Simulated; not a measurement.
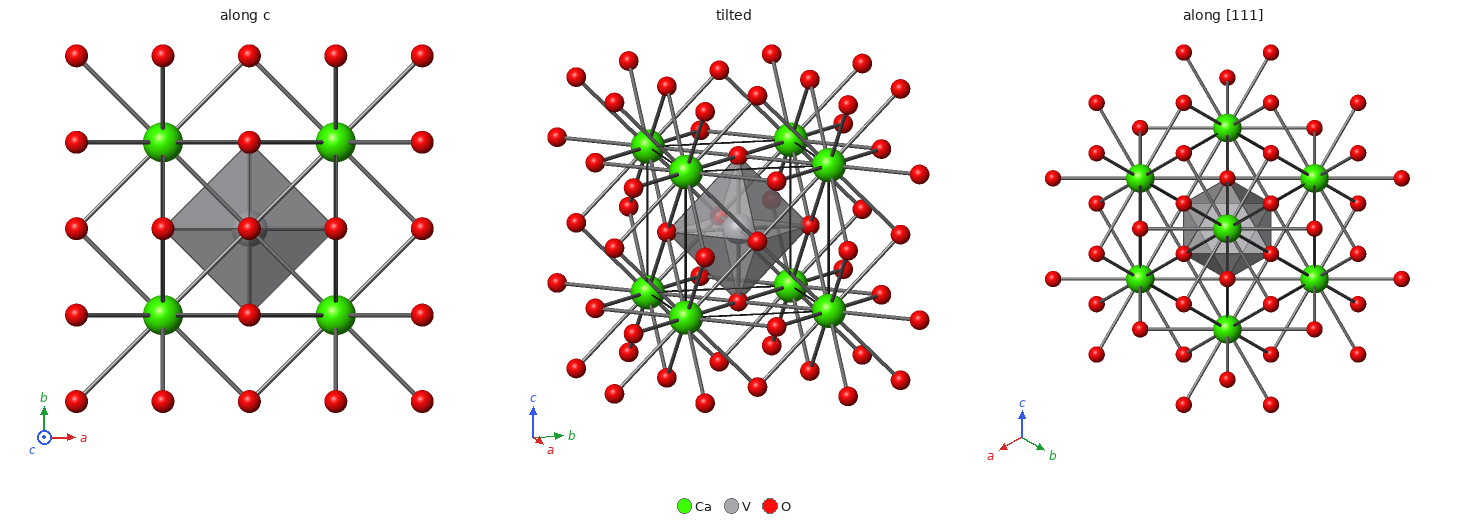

Structure drawing (polyhedral), viewed along the c axis, slightly off an axis and along [111]. The parallelepiped is the conventional unit cell. A few atoms beyond the faces are included.

The box has a = 3.799 Å, b = 3.799 Å, c = 3.799 Å, α = 90.00°, β = 90.00°, γ = 90.00°.

The composition is CaVO$_{3}$.

> Determine the space group.

Pm-3m (No. 221), with Ca on 1a, V on 1b and O on 3c.

> What are the neighbours of V?

Each V has six O in an octahedral arrangement at about 1.9 Å.

> Does the bonding give isolated units, chains, sheets or a framework?

The bonds build a three-dimensional framework.

> Describe the polyhedral units and how they are joined.

The polyhedra are VO6 octahedra; they share corners.

The structure comes from a structure listed in the Materials Project. It is drawn as it came out of a relaxation with the program, DFT PBE, scalar-relativistic, plane waves, PAW.

Time and hardware: the PBE cell relaxation behind this (5 atoms in its input) took 94 s on one thread of Arm Neoverse V1, with a peak memory of 0.43 GiB. The host was shared with other jobs. The program was a development build.
